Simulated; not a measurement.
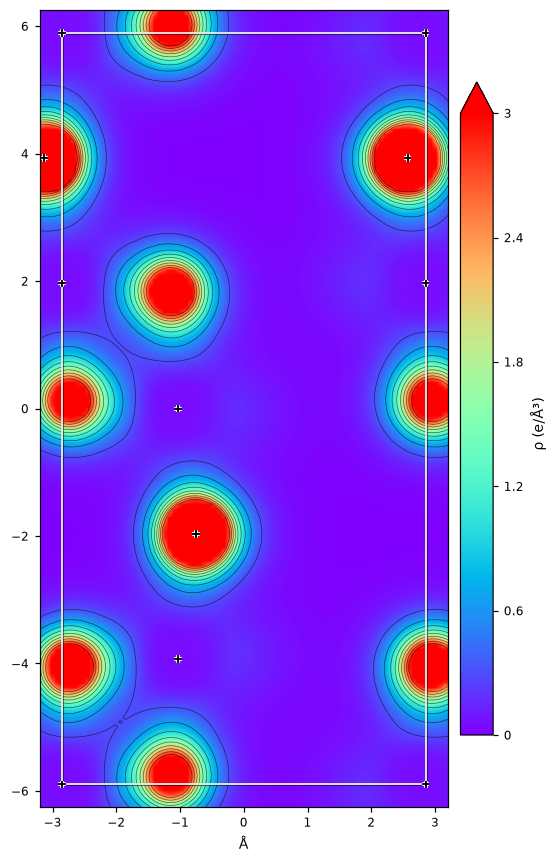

The valence electron density on a plane through atoms (crosses mark nuclei in the plane).

The calculation used an electronic-structure code, DFT r2SCAN, scalar-relativistic, plane waves, PAW.

Candidates:
A. TiO₂, a = 5.41 Å, b = 5.41 Å, c = 5.47 Å, α = 90.00°, β = 118.77°, γ = 90.00°. Space group C2/c; a cell that goes back to a database of computed crystals (as listed there, or changed since), not necessarily the ambient phase; computed pressure about −6 GPa in this cell; computed without spin polarisation.
B. Al₂O₃, a = 8.74 Å, b = 5.71 Å, c = 5.09 Å, α = 90.00°, β = 114.39°, γ = 90.00°. Space group C2/c; a cell that goes back to a database of computed crystals (as listed there, or changed since), not necessarily the ambient phase.
C. C, a = 2.46 Å, b = 4.25 Å, c = 7.17 Å, α = 90.00°, β = 90.00°, γ = 90.00°. Space group Cmme; a cell that goes back to a database of computed crystals (as listed there, or changed since), not necessarily the ambient phase.

### Which candidate gave the map?

Candidate B: Al₂O₃ on the (101) plane of the conventional cell, which holds Al and O. Al–O (1.99 Å): ρ is about 0.48 e/Å³ halfway.

Wall times: r2SCAN single point (2 runs, 4 to 6 atoms), 17 to 25 s each on one thread; r2SCAN cell relaxation (10 atoms), 42 s on 2 threads. They ran on AMD EPYC 9R45 (Zen 5) or Intel Xeon 6975P-C (Granite Rapids). This isn't a like-for-like benchmark. The hosts were shared, and the program was a development build.
